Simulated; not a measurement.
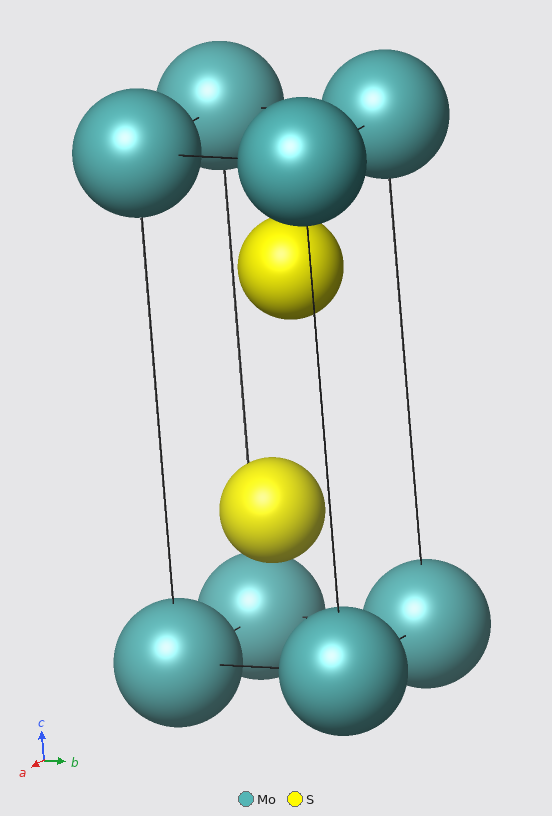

Crystal structure, spheres-only style, seen slightly off an axis. One cell (the run's own, in a reduced setting) is framed, with atoms on its boundary repeated.

```xyz
3
Lattice="-1.5966 2.7654 0.0000 -3.1932 0.0000 0.0000 -1.5966 0.9218 6.7633" Properties=species:S:1:pos:R:3 pbc="T T T"
Mo   -4.7898    2.7654    0.0000
S    -1.5966    0.9218    1.5836
S    -4.7898    2.7654    5.1798
```

Method used: DFT PBE, scalar-relativistic, plane waves, PAW. It ran with a 420 eV plane-wave basis, k-points about 0.13 Å⁻¹ apart, Gaussian smearing of 0.1 eV, no spin polarisation.

List the Bader charges.

Answer. Mo +1.30 e; S -0.65 e.

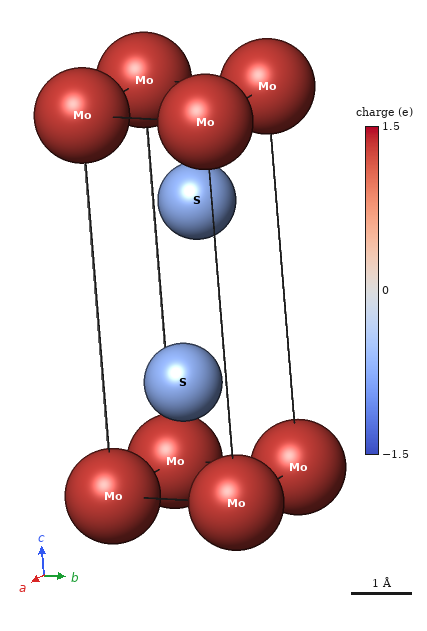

The atoms coloured by those charges.

It goes back to a structure as deposited in the Crystallography Open Database. Earlier steps of the study may have refined or changed the cell and positions. It was run through an electronic-structure code as a DFT input.

The PBE single point behind this (3 atoms in its input) needed 97 s on one thread of Intel Xeon at 2.7 GHz, with a peak memory of 1 GiB. The host was shared with other jobs. The program was a development build.
